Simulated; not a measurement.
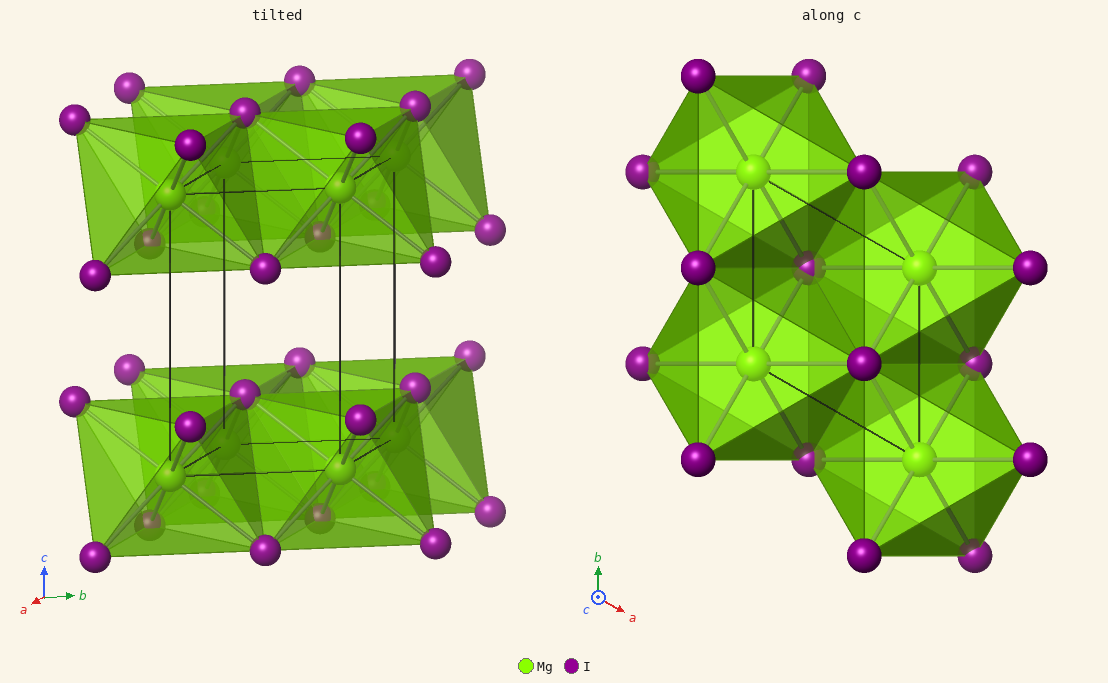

The image is a polyhedral drawing of a crystal, viewed slightly off an axis and along the c axis. The conventional unit cell is drawn as a box. Some neighbours outside the box are added. Cell: a = 4.154 Å, b = 4.154 Å, c = 6.862 Å, α = 90.00°, β = 90.00°, γ = 120.00°.

Summary of the structure:

The compound is MgI$_{2}$. Its lattice is primitive hexagonal, its space group P-3m1 (No. 164). Structure type: cadmium iodide (CdI₂, 1T) type. Atoms per cell: 3 (1 Mg, 2 I). The polyhedra are MgI6 octahedra; they share edges. Each Mg atom is coordinated by six I in an octahedral arrangement at about 2.9 Å. Each I atom has three Mg in a trigonal pyramidal arrangement at about 2.9 Å around it. The contacts within bonding distance build MgI2 layers parallel to (001).

Starting structure: a measured structure from the Crystallography Open Database. Earlier steps of the study, as a rule a relaxation of our own, may have changed the cell and positions, so they can lie some per cent off the listed ones. An electronic-structure calculation with the program was run on it.

Cost: the run behind this (3 atoms in its input) took 11 s of wall time on one thread of AMD EPYC 9R45 (Zen 5), with a peak memory of 0.38 GiB. The command was `dft run input.yaml --threads 1 --pin off --max-ram 4096MiB --backend cpu --events-out ev --progress --plain --runs-dir out`. The host was shared, and the program was a development build.
